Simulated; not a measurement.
Cell and atoms:

```
Ge Se
1.0
    11.19134    0.00000    0.00000
     0.00000    3.87939    0.00000
     0.00000    0.00000    4.53234
Ge Se
4 4
Direct
  0.87331 0.75000 0.62099
  0.62669 0.25000 0.12099
  0.37331 0.75000 0.87901
  0.12669 0.25000 0.37901
  0.64738 0.75000 0.50110
  0.85262 0.25000 0.00110
  0.14738 0.75000 0.99890
  0.35262 0.25000 0.49890
```

Summarise the structure in words.

Formula: GeSe. It is primitive orthorhombic, space group Pnma (No. 62). There are 8 atoms in the cell: 4 Ge, 4 Se. Ge bonds to three Se in a trigonal pyramidal arrangement at 2.59 to 2.60 Å. Around each Se lie three Ge in a trigonal pyramidal arrangement at 2.59 to 2.60 Å. The contacts within bonding distance build GeSe layers parallel to (100).

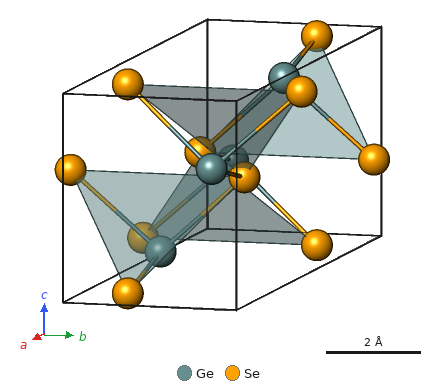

Polyhedral representation of a periodic structure, projected slightly off an axis. The conventional unit cell is outlined; an atom on or near a face, edge or corner is repeated at each equivalent position. A few atoms beyond the faces are included. Colours: germanium teal, selenium orange.

The model was built from a structure as deposited in the Crystallography Open Database. What is shown is the relaxed result from the program, DFT PBE, scalar-relativistic, plane waves, PAW.

The PBE cell relaxation behind this (8 atoms in its input) needed 10 min of wall time on one thread of Intel Xeon at 2.7 GHz, with a peak memory of 0.85 GiB. Launch command: `dft run input.yaml --threads 1 --pin off --max-ram 2560MiB --backend cpu --events-out ev --progress --plain --runs-dir out`. The host was shared, so the time is rough. The program was a development build.
